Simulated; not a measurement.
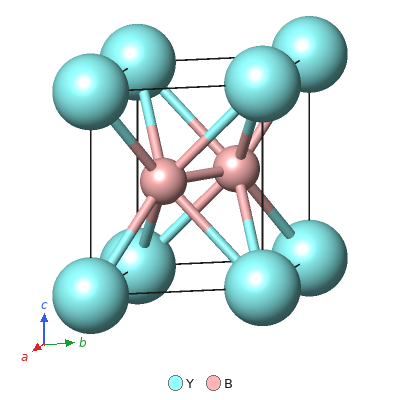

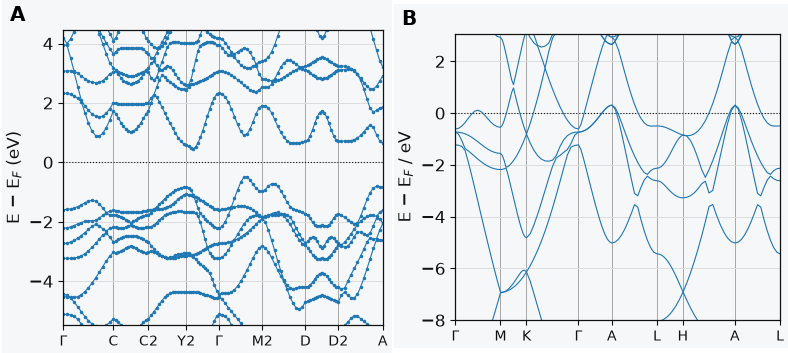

The first picture shows a structure, the second two computed band structures of different materials (energies from the Fermi level, put mid-gap where there is a gap). The structure was calculated with DFT, PBE, PAW with the program's default frozen-core files, scalar-relativistic, no spin polarisation.

Question: Which plot belongs to the structure shown?

Answer: B. The structure is YB2, space group P6/mmm (No. 191), 3 atoms in the cell, and the calculation gives a metal. The other plot: A is InSe, space group C2/m, 4 atoms in the cell (PBE, gap 0.9 eV).

Cost: of two timed runs behind this (inputs of 3 to 4 atoms), the shorter needed 19 s of wall time and the longer 3.9 min, on one thread of Arm Neoverse V1. The hosts were shared, and the program was a development build.
